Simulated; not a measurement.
# HfO₂: what the fields show

Input file:

```
crystal:
  lattice:
    - [-4.0194223587, -4.0194223587, 0.0]
    - [-4.0194223587, 4.0194223587, 0.0]
    - [2.0097111793, 2.0097111793, -5.3212988042]
  atoms:
    - { symbol: Hf, position: [0.5, 0.5, 0.0] }
    - { symbol: Hf, position: [1.0, 1.0, 0.0] }
    - { symbol: Hf, position: [0.0, 0.75, 0.5] }
    - { symbol: Hf, position: [0.5, 0.25, 0.5] }
    - { symbol: O, position: [0.7982768228, 0.75, 0.0965536456] }
    - { symbol: O, position: [0.2982768228, 0.25, 0.0965536456] }
    - { symbol: O, position: [0.2982768228, 0.5, 0.5965536456] }
    - { symbol: O, position: [0.7982768228, 0.0, 0.5965536456] }
    - { symbol: O, position: [0.2017231772, 0.75, 0.9034463544] }
    - { symbol: O, position: [0.7017231772, 0.25, 0.9034463544] }
    - { symbol: O, position: [0.7017231772, 0.5, 0.4034463544] }
    - { symbol: O, position: [0.2017231772, 0.0, 0.4034463544] }
basis:
  ecutwfc: 420
kpoints:
  mp_grid: { grid: [6, 4, 6] }
hamiltonian:
  xc: pbe
scf:
  occupations: { method: gaussian, width: 0.02 }
output:
  forces: true
  stress: true
  eigenvalues: true
  write_density: true
  write_potential: true
  elf: true
  volumetric_format: npy
relax:
  adjacent_minimum: "off"
  f_tol: 0.015
  max_steps: 60
  cell: { stress_tol: 0.15 }
```

Command:

```sh
dft run input.yaml --threads 2 --pin off --max-ram 5120MiB --backend cpu --events-out ev --progress --plain --runs-dir out
```

The fields are those of the relaxed geometry.

Space group I4₁/amd; a cell that goes back to a database of computed crystals (as listed there, or changed since), not necessarily the ambient phase.

Theory: DFT PBE, scalar-relativistic, plane waves, PAW.

In a PAW calculation such maps are meaningful between the atoms, not at the nuclei.

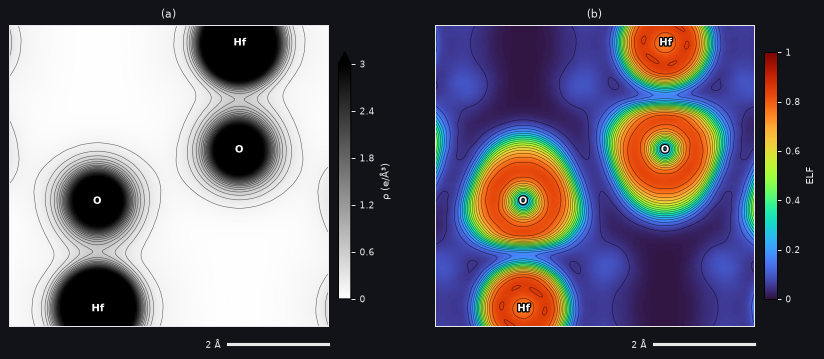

Figure 1. (a) valence electron density; (b) ELF on the (010) plane of the calculation cell.

**What do the fields say about this system?**

The section cuts through Hf and O sites. Hf–O (2.15 Å): the density is about 0.65 e/Å³ at the midpoint; the ELF peaks at about 0.85 in the valence shell of O, 0.6 Å from its nucleus, and drops to about 0.15 between the two atoms; no localised pair shows between them. Between the atoms the lowest density in this plane is 0.01 e/Å³. The features right at Hf lie inside the PAW spheres, where the map follows smoothed inner orbitals and isn't to be read closely.

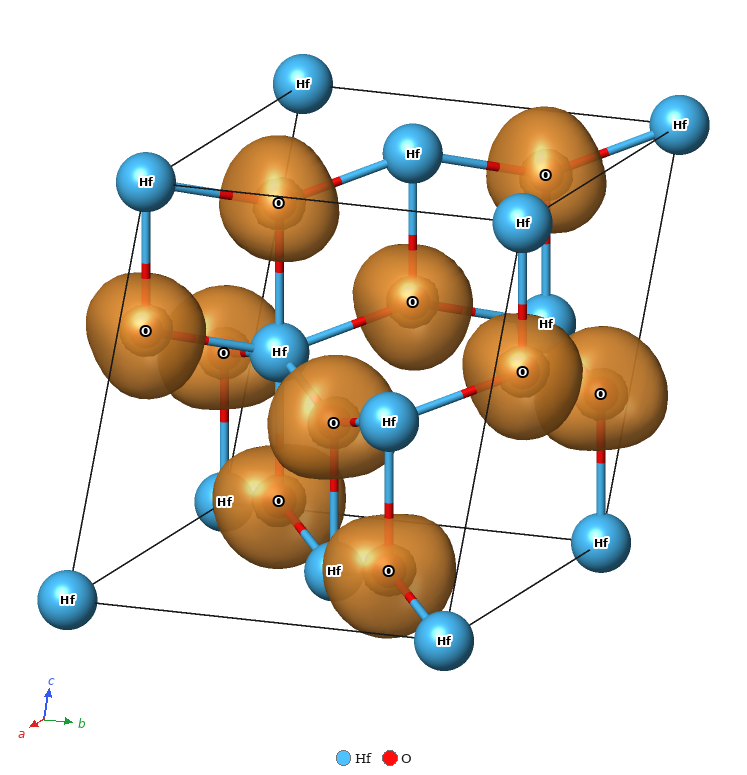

Figure 2. Isosurface of the ELF at 0.7 (orange), seen slightly off an axis. Only the valence region is drawn (cores and ρ < 0.01 e/Å³ removed). Sticks mark near contacts.

**Identify the bonds, lone pairs and shells in this picture.**

At this value the surface marks out eight regions wrapped around O (the valence shell of each), counted in one cell of 12 atoms. Any copies at cell faces, edges or corners count once.


Hf–O (2.07 Å): the ELF peaks at about 0.85 in the valence shell of O, 0.6 Å from its nucleus, and drops to about 0.20 between the two atoms (no localised pair shows between them).

**Does the calculation give a band gap?**

It is gapped, with a Kohn–Sham gap of 4.4 eV on the k-point mesh, an upper bound to the gap of this method.

Cost: a run of the PBE cell relaxation behind this (12 atoms in its input) took 42 s of wall time on 2 threads of Intel Xeon Platinum 8375C (Ice Lake), with a peak memory of 0.86 GiB. The host was shared, and the program was a development build.
